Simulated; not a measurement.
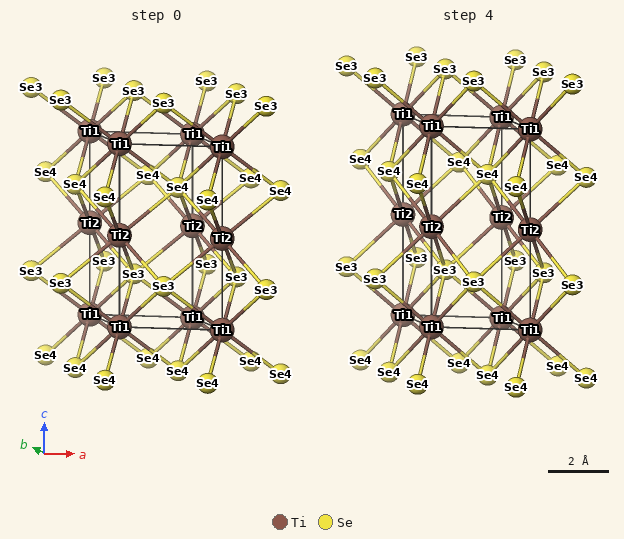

The structure of crystalline TiSe (built on the database_194 type) (coarse preliminary run) before (left) and after (right) a relaxation, at one scale.

Style: ball-and-stick. Shown: the cell of the calculation, slightly off an axis.

Case: structure reported for this formula (P6_3/mmc, No. 194).

All numbers below come from DFT PBE, scalar-relativistic, plane waves, PAW. Settings: plane-wave cutoff 420 eV; k-point mesh 6 × 6 × 4; occupations gaussian; smearing width 0.1 eV; collinear spin; cell and atoms relaxed; force threshold 0.04 eV/Å; at most 70 steps.

Q: Summarise the run.

A: After 3 accepted moves (4 points after the start) the energy has fallen by 0.246 eV per cell of the calculation. All forces vanish by symmetry, so only the cell relaxes. Pressure: 4.59 GPa at the start and 0.00 GPa at the end. At 1 point the geometry stayed and the basis and grid were re-selected for the new cell (energy shift of 1.3 meV per cell of the calculation at most each time). The atoms keep their places relative to the cell (all moves are under 0.005 Å). The volume changes by +1.1 %, with a = b 3.559 → 3.419 Å (−3.9 %), c 6.220 → 6.814 Å (+9.6 %). Near-neighbour distances that change, for instance: Ti1–Ti2 3.110 → 3.407 Å, Ti1–Se3 2.577 → 2.607 Å. Among the angles between lasting bonds that change: Ti1–Se3–Ti2 74.2° → 81.6°, Se3–Ti1–Se3 87.4° → 81.9°, Se3–Ti1–Se4 92.6° → 98.1°. The space group stays P6_3/mmc (No. 194). The program noted that the starting moments weren't kept. Cost: 66 s on 1 thread of Arm Neoverse N1 (shared host), peak memory 0.4 GiB.
